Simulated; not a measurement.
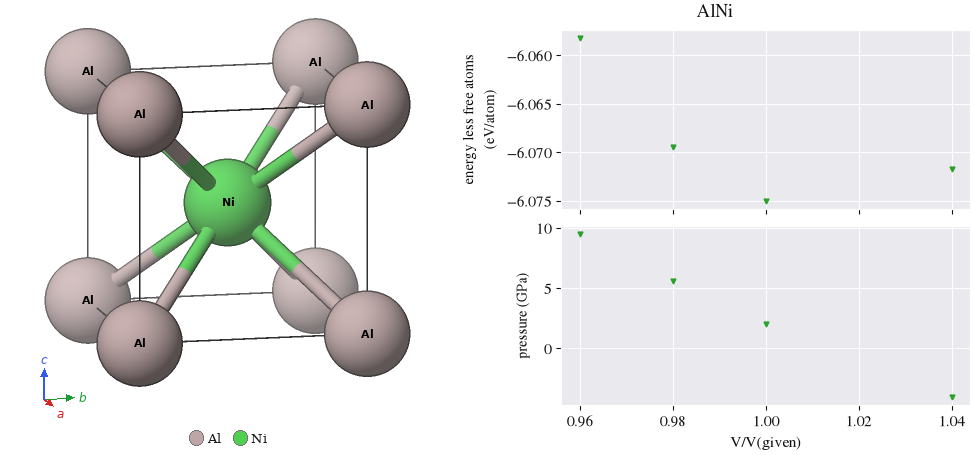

The figure shows the energy less free atoms and pressure against V/V(given) for AlNi, space group Pm-3m (No. 221). The conventional cell is drawn beside the plot.

Cell as given: a = 2.881 Å, b = 2.881 Å, c = 2.881 Å, α = 90.00°, β = 90.00°, γ = 90.00°; 2 atoms.

Computed with an electronic-structure code: periodic Kohn-Sham DFT of a crystal at fixed atoms, scaled to the stated factor times the given cell; pressure positive in compression, energy less spherical unpolarised free atoms. Level: PBE, collinear spin. The state reached is without moments.

method all-electron LAPW; relativity scalar; k mesh 14×14×14; occupations Fermi–Dirac; smearing width 0.03 eV; basis error target 0.5 (meV/atom); nucleus Gaussian.

V(given) is 11.96 Å³/atom.

The point at V/V(given) 1.02 is left out of the plot. What does the calculation give there?

```csv
V/V(given),energy less free atoms (eV/atom),pressure (GPa)
1.02,-6.0756,-1.2
```

Keep in mind: the moment on Ni can depend on the start.

Run times: 5 timed runs behind this (inputs of 2 atoms) took 26 to 31 s of wall time each (median 27 s), on one thread (processor not recorded). Launch command: `dft run input.yaml --threads 1 --pin off --max-ram 3072MiB --backend cpu --events-out ev --progress --plain --runs-dir out`. The program was a development build.
